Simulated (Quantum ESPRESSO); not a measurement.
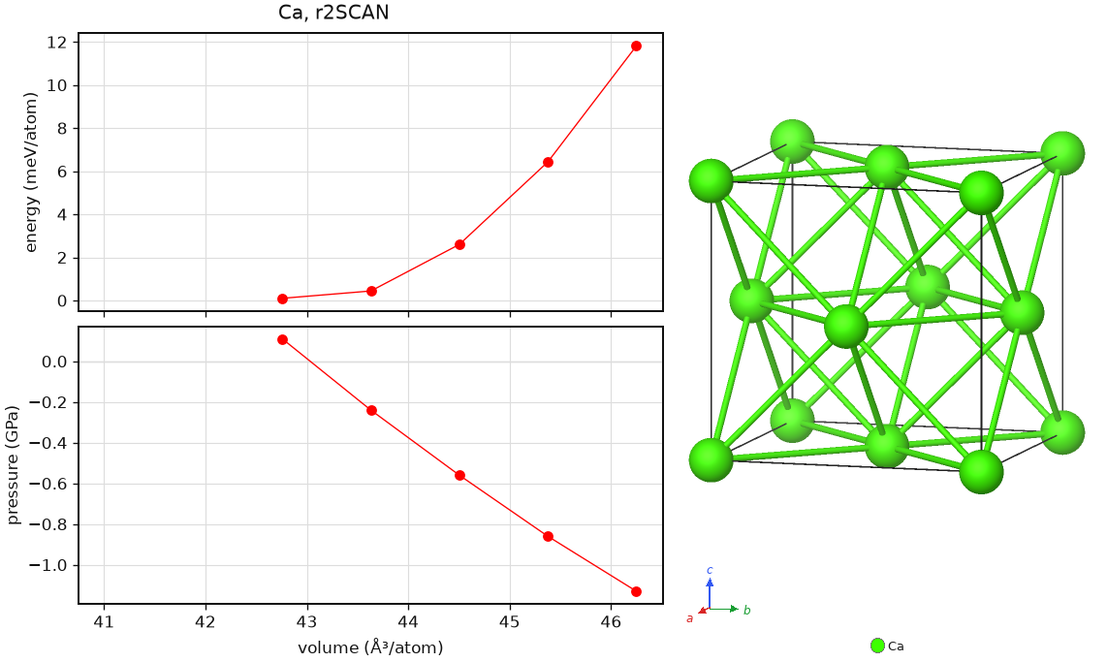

Plotted: energy and pressure against volume for Ca, space group Fm-3m (No. 225). The conventional cell is drawn beside the plot.

The given structure:
```yaml
crystal:
  lattice:
    - [0.00000, 2.79420, 2.79420]
    - [2.79420, 0.00000, 2.79420]
    - [2.79420, 2.79420, 0.00000]
  atoms:
    - { symbol: Ca, position: [0.00000, 0.00000, 0.00000] }
```

How it was computed, with Quantum ESPRESSO 7.5: plane-wave DFT, no spin polarisation; energies at scaled volumes of the given cell, shape and fractions fixed, counted from the fit's minimum, third-order Birch-Murnaghan fit. Level: r2SCAN.

k mesh 6×6×6; occupations Fermi–Dirac; smearing width 0.05 eV; potentials SG15 PBE 1.2; wave cutoff 925.2 eV; density cutoff 3701 eV.

The points at volume 41.01 Å³/atom and 41.89 Å³/atom are left out of the plot. What values does the calculation give there?

```tsv
volume (Å³/atom)	energy (meV/atom)	pressure (GPa)
41.01	5.50	0.89
41.89	1.73	0.49
```

Keep in mind: coarse mesh; potentials made for another functional.

The r2SCAN equation of state behind this needed 9.2 min of wall time on 2 MPI ranks of Arm Neoverse V1. Command: `OMP_NUM_THREADS=1 mpirun -n 2 pw.x -nk 2 -in pw.in > pw.out`. The host was shared, so the time is rough.
